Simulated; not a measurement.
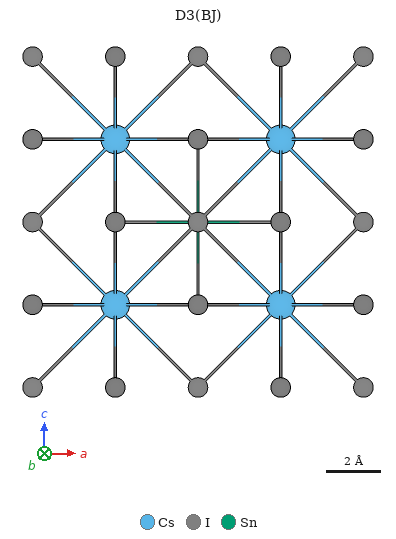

Solid CsSnI₃ (set up in Pm-3m), relaxed (cell and atoms) with several dispersion corrections. The picture shows the result with D3(BJ). A ball-and-stick model of the cell of the calculation, seen along the b axis.

Computed with an electronic-structure code: PBE, built-in PAW. Set-up: plane-wave cutoff 420 eV; k-point mesh 5 × 5 × 5; occupations fermi-dirac; smearing width 0.05 eV; no spin polarisation; cell and atoms relaxed; force threshold 0.01 eV/Å.

```json
{"dispersion correction": "D4", "volume (Å³/atom)": "?", "a (Å)": "?"}
{"dispersion correction": "D3(BJ)", "volume (Å³/atom)": "46.885", "a (Å)": "6.166"}
{"dispersion correction": "none", "volume (Å³/atom)": "49.300", "a (Å)": "6.270"}
{"dispersion correction": "D3(BJ)-ATM", "volume (Å³/atom)": "47.068", "a (Å)": "6.174"}
```

**Fill in the missing row.**

With D4 the volume is the smallest of the series, below D3(BJ) (46.885). The calculation gives 46.842 Å³/atom (a = 6.164 Å). In order of volume: D4 < D3(BJ) < D3(BJ)-ATM < none; the spread is 5.2 %.

Whether another phase lies lower wasn't checked.

Timing: 4 timed runs behind this (inputs of 5 atoms) took 18 to 20 s of wall time each, on 2 threads of Arm Neoverse V1. Of these: PBE+D3(BJ) cell relaxation, 19 s; PBE+D4 cell relaxation, 19 s; PBE cell relaxation, 20 s. Each time covers all that its run computed. The hosts were shared with other jobs. The program was a development build.
